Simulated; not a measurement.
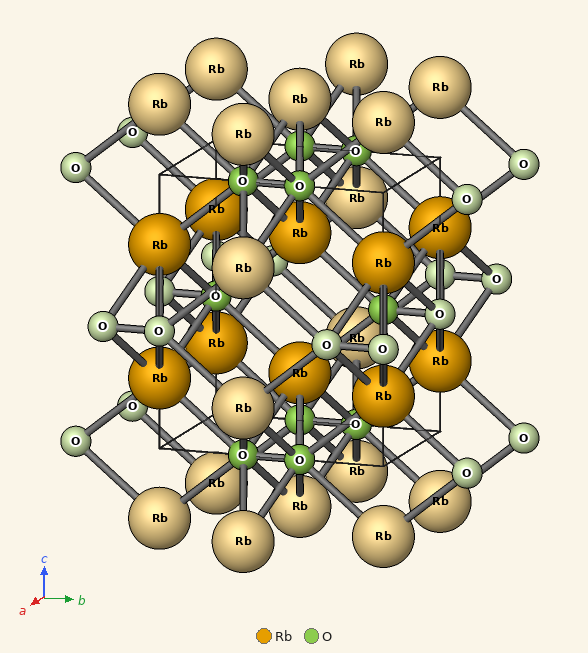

The image is a ball-and-stick drawing of a crystal, viewed slightly off an axis. Lines trace the edges of the conventional unit cell. The first bonded neighbours in the surrounding cells are also shown, in fainter colours.

RbO, space group Immm (No. 71), a = 4.180 Å, b = 5.988 Å, c = 7.064 Å, α = 90.00°, β = 90.00°, γ = 90.00°. The structure comes from a structure listed in the Materials Project. Earlier steps of the study may have refined or changed the cell and positions. It went into a calculation with the program.

This one geometry was computed with an electronic-structure code (DFT, plane waves, PAW) at six levels of theory: r2SCAN, PBE, PBE with spin-orbit coupling, PBE0, HSE06 and LDA. It was relaxed beforehand with r2SCAN.

Q: Which level gives the highest pressure at this volume, and what does that say about its equilibrium volume?

A: Highest: PBE (1.6 GPa) and PBE with spin-orbit coupling (1.6 GPa), which points to the largest equilibrium volume. Lowest, with the smallest volume: LDA (-3.3 GPa). Levels within 0.5 GPa of each other can't be told apart.

Q: How does the band gap change with the level of theory?

A: LDA: a gap of 1.61 eV, indirect; PBE: a gap of 1.86 eV, indirect; PBE with spin-orbit coupling: a gap of 1.87 eV, indirect; r2SCAN: a gap of 2.25 eV, indirect; HSE06: a gap of 3.39 eV, indirect; PBE0: a gap of 4.15 eV, indirect.

Q: Collect the results in a table.

A:
| level | cutoff (eV) | k-mesh of the run's cell | gap (eV) | pressure (GPa) |
| --- | --- | --- | --- | --- |
| r2SCAN | 500 | 8×8×8 | 2.25 | 0.0 |
| PBE | 420 | 8×8×8 | 1.86 | 1.6 |
| PBE with spin-orbit coupling | 420 | 8×8×8 | 1.87 | 1.6 |
| PBE0 | 420 | 6×6×6 | 4.15 | 0.0 |
| HSE06 | 420 | 6×6×6 | 3.39 | 0.0 |
| LDA | 420 | 8×8×8 | 1.61 | -3.3 |

Gaps are taken on the k-mesh or band path of each run.

Run times: 6 timed runs behind this (inputs of 4 atoms) took 4.3 s to 4.6 min of wall time each (median 24 s), on 2 threads of Intel Xeon Platinum 8488C (Sapphire Rapids). Of these: LDA single point, 4.3 s; PBE band structure, 7.2 s; r2SCAN single point, 13 s; HSE06 single point, 4.5 min; PBE0 single point, 4.6 min. Launch command: `dft run input.yaml --threads 2 --pin off --max-ram 2211MiB --backend cpu --events-out ev --progress --plain --runs-dir out`. The times give a sense of scale, and aren't a controlled comparison. The hosts were shared, so the times are rough. The program was a development build.
